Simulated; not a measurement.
```
Co Si
1.0
     5.24666    0.00000    0.00000
     0.00000    5.24666    0.00000
     0.00000    0.00000    5.24666
Co Si
4 8
Direct
  0.00000 0.00000 0.00000
  0.50000 0.50000 0.00000
  0.50000 0.00000 0.50000
  0.00000 0.50000 0.50000
  0.75000 0.25000 0.25000
  0.25000 0.75000 0.25000
  0.25000 0.25000 0.75000
  0.75000 0.75000 0.75000
  0.25000 0.25000 0.25000
  0.75000 0.75000 0.25000
  0.75000 0.25000 0.75000
  0.25000 0.75000 0.75000
```

Space group Fm-3m; computed pressure about 8 GPa in this cell; the program warned that a starting moment wasn't kept; spin-polarised, but the moments vanished.

Theory: Kohn-Sham DFT of a periodic cell, PBEsol, built-in PAW.

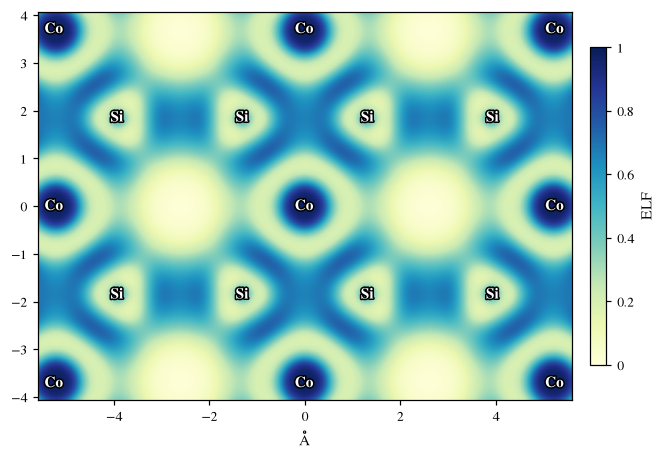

CoSi2. ELF on the (011) plane of the conventional cell.

Core electrons are frozen (PAW), and the valence fields are smoothed inside the atomic spheres.

### What does the map show?

- The plane passes through Co and Si nuclei.
- Co–Si (2.27 Å): the ELF peaks at about 0.75 in the valence shell of Si, 0.9 Å from its nucleus, and is about 0.50 at the midpoint.
- The features right at Co lie inside the PAW spheres, where the map follows smoothed inner orbitals and isn't to be read closely.

### Does the calculation give a band gap?

It has no gap at the Fermi level in this calculation.

Timing: a run of the PBEsol single point behind this (3 atoms in its input) took 1.6 s on 2 threads of Intel Xeon 6975P-C (Granite Rapids), with a peak memory of 0.39 GiB. Command: `dft run input.yaml --threads 2 --pin off --max-ram 5632MiB --backend cpu --events-out ev --progress --plain --runs-dir out`. The host was shared with other jobs. The program was a development build.
